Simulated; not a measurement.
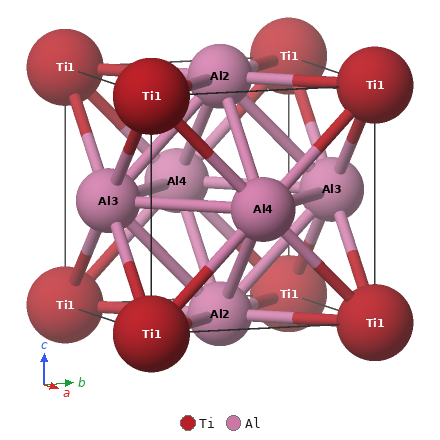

The system is TiAl₃ (Pm-3m, No. 221; 4 atoms in the cell); the picture shows the reference structure. 
- The cell is strained homogeneously, by one strain along x and y and another along z, with fractional coordinates fixed (x, y and z along the cube axes).
- The first coordinate is: strain along x and y; the second: strain along z.
- The scan uses a 5 × 5 grid.
- All energies are given in meV/atom relative to the lowest grid point.
- Level of theory: DFT r2SCAN, scalar-relativistic, plane waves, PAW. Settings: cutoff 500 eV, k-mesh 12×12×12, gaussian smearing 0.15 eV, no spin polarisation.

Its coordinates:

```
CELL_PARAMETERS angstrom
3.95567 0.00000 0.00000
0.00000 3.95567 0.00000
0.00000 0.00000 3.95567
ATOMIC_POSITIONS crystal
Ti 0.00000 0.00000 0.00000
Al 0.50000 0.50000 0.00000
Al 0.50000 0.00000 0.50000
Al 0.00000 0.50000 0.50000
```

Range: strain along x and y from −3.0 to 3.0 %; strain along z from −3.0 to 3.0 %.

Q: Predict the map.

A: The lowest grid point is at strain along x and y = 0.0 %, strain along z = 0.0 %. It is the only kind of minimum in the scanned range. The highest grid point, strain along x and y = −3.0 %, strain along z = −3.0 %, lies 49.9 meV/atom above the lowest. Round the minimum the valley is somewhat tilted: raising strain along x and y shifts the best value of strain along z downwards (coupling k₁₂/√(k₁₁k₂₂) about 0.4).

```csv
"strain along z ↓, strain along x and y →",−3.0,−1.5,0.0,1.5,3.0
3.0,21.9,8.5,8.2,19.5,41.1
1.5,21.9,5.3,2.1,10.7,29.7
0.0,26.2,6.4,0.0,5.6,22.0
−1.5,35.4,12.0,2.3,4.9,18.3
−3.0,49.9,22.7,9.5,8.7,19.0
```

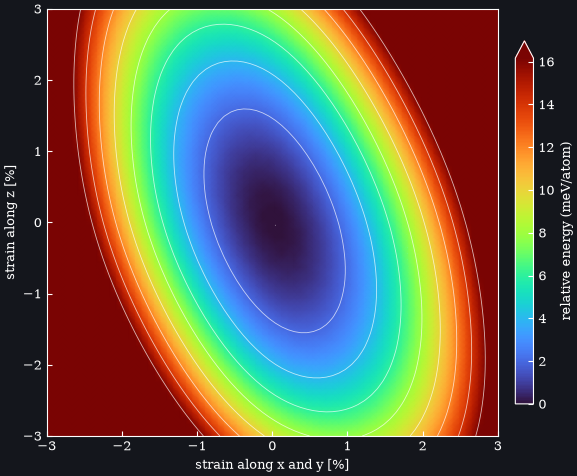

In the figure: a smooth colour map with a few white contour lines, one colour for all values above the top of the scale. Between grid points the surface is interpolated.
